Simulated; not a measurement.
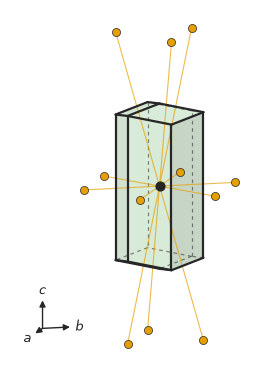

For WS2, a calculation's input that goes back to an entry of the Crystallography Open Database (an earlier step may have relaxed or displaced it): the Wigner–Seitz cell of the crystal's lattice, with lines to the lattice points that define its faces. The drawing is computed from the coordinates (standard cell, symmetry found to 0.002 Å).

a = 3.172 Å, b = 3.172 Å, c = 18.712 Å, α = 90.00°, β = 90.00°, γ = 120.00°; lattice centring R.

Question: What is the cell's combinatorial type?

Answer: A rhombic dodecahedron: 12 faces (12 with 4 edges), 24 edges, 14 vertices. Its volume is that of the primitive cell, 54.3 Å³.

Question: Which lattice vectors do the faces bisect?

Answer:
```
              example  length (Å)  faces  edges of each  area (Å²)
                a + b        3.17      6              4       10.9
2/3 a + 1/3 b + 1/3 c        6.50      6              4        3.0
```

The HSE06 single point behind this (3 atoms in its input) took 8.1 s on 4 threads of Intel Xeon 6975P-C (Granite Rapids). The host was shared, and the program was a development build.
